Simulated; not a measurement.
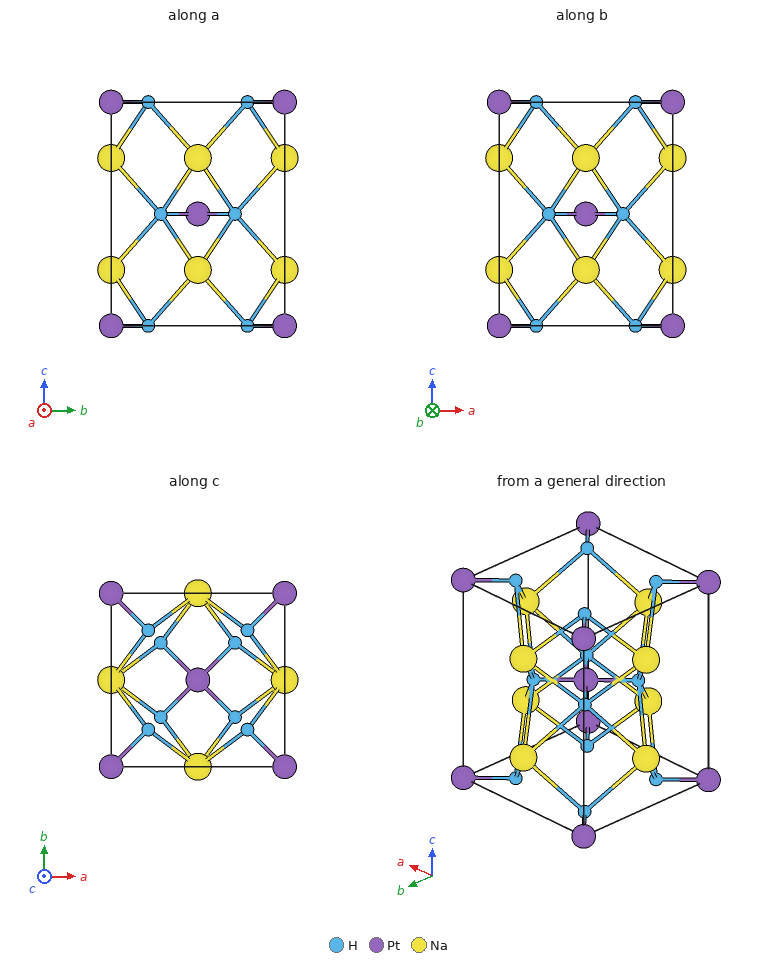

Ball-and-stick model, viewed along the a axis, along the b axis, along the c axis and from a general direction. The edges of the conventional unit cell are marked.

Lattice: a = 5.306 Å, b = 5.306 Å, c = 6.846 Å, α = 90.00°, β = 90.00°, γ = 90.00°.

Q: What ratio of elements does the structure have?

A: Na$_{2}$H$_{4}$Pt. The cell holds 4 Na, 8 H, 2 Pt, counting shared atoms by their share.

Q: What is the Hermann-Mauguin symbol of the space group?

A: I4/mmm (No. 139), with H on 8h, Pt on 2a and Na on 4d.

Q: Which atoms are bonded to H?

A: Four Na and one Pt in a distorted square pyramidal arrangement (about 2.6 Å to Na, 1.6 Å to Pt).

Q: How do the bonded atoms link up through the crystal?

A: The bonds build a three-dimensional framework.

About the cell: it is a structure as deposited in the Crystallography Open Database, scaled to 102.0 % of the listed volume, and it is unrelaxed. It was run through an electronic-structure code as a DFT input.

The run behind this (7 atoms in its input) took 66 s (wall time) on one thread (processor not recorded). The program was a development build.
